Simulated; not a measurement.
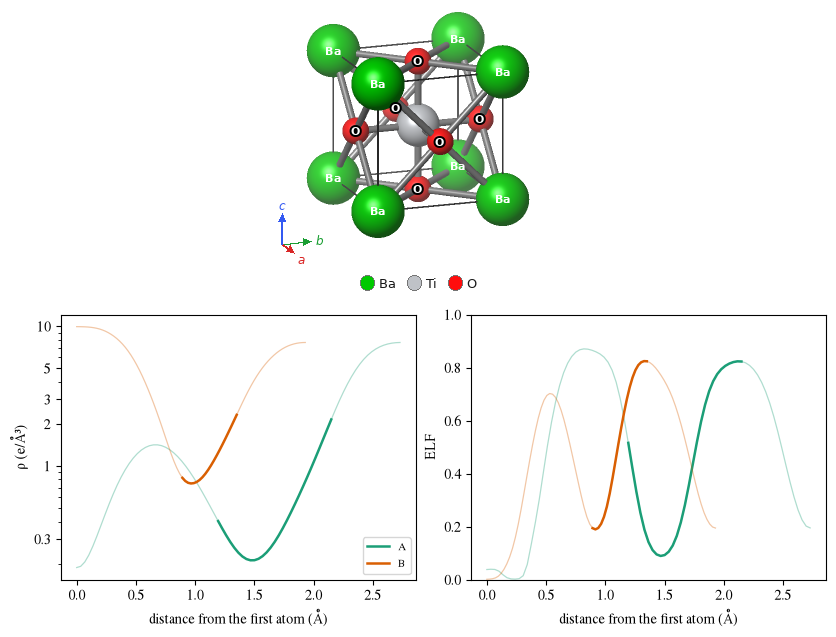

Figure 1: BaTiO$_{3}$. Valence charge density (pseudo) and electron localisation function along straight lines between neighbouring atoms. Thin, pale parts lie inside the atomic spheres. The structure is drawn too.

Space group Pm-3m; a structure from a database of computed crystals, not necessarily the ambient phase; computed pressure about 25 GPa in this cell; computed without spin polarisation; Hubbard U of 4 eV on Ti d only.

Method: DFT r2SCAN+U, scalar-relativistic, plane waves, PAW.

Core electrons are frozen (PAW), and the valence fields are smoothed inside the atomic spheres.

Input file:

```
crystal:
  lattice:
    - [3.8556598338, 0.0, 0.0]
    - [0.0, 2.7263781312, 2.7263460239]
    - [0.0, -2.7263781312, 2.7263460239]
  atoms:
    - { symbol: Ba, position: [0.0, -0.0038752435, -0.0038752435] }
    - { symbol: Ti, position: [0.5, 0.4962648504, 0.4962648504] }
    - { symbol: O, position: [0.5, 0.9957677299, 0.4958713478] }
    - { symbol: O, position: [0.5, 0.4958713478, 0.9957677299] }
    - { symbol: O, position: [0.0, 0.4958713154, 0.4958713154] }
basis:
  ecutwfc: 500
kpoints:
  mp_grid: { grid: [6, 6, 6] }
hamiltonian:
  xc: r2scan
  hubbard: { sites: [{ species: Ti, l: d, u_eff: 4.0 }] }
scf:
  occupations: { method: gaussian, width: 0.02 }
output:
  forces: true
  stress: true
  eigenvalues: true
  write_density: true
  write_potential: true
  elf: true
  volumetric_format: npy
relax:
  adjacent_minimum: "off"
  f_tol: 0.008
  max_steps: 50
  cell: { stress_tol: 0.08, p_target: 25.0 }
```

Launched as:

```sh
dft run input.yaml --threads 1 --pin off --max-ram 2560MiB --backend cpu --events-out ev --progress --plain --runs-dir out
```

Below, planes, directions and counts refer to the conventional cell (a = 3.86 Å, b = 3.86 Å, c = 3.86 Å, α = 90.00°, β = 90.00°, γ = 90.00°).

The fields are those of the run's last geometry, not of the input's.

Which curve belongs to which contact (Ba–O and Ti–O)? The first atom named is at distance zero.

Answer. Curve A: Ba–O (2.73 Å): ρ at the midpoint is about 0.24 e/Å³; the ELF is about 0.15 at the midpoint; a largely ionic contact. Curve B: Ti–O (1.93 Å): ρ at the midpoint is about 0.75 e/Å³; the ELF peaks at about 0.80 in the valence shell of O, 0.6 Å from its nucleus, and is about 0.20 at the midpoint (no localised pair shows between them).

Cost: the run behind this (5 atoms in its input) took 48 s of wall time on one thread of Intel Xeon 6975P-C (Granite Rapids), with a peak memory of 0.6 GiB. The host was shared with other jobs. The program was a development build.
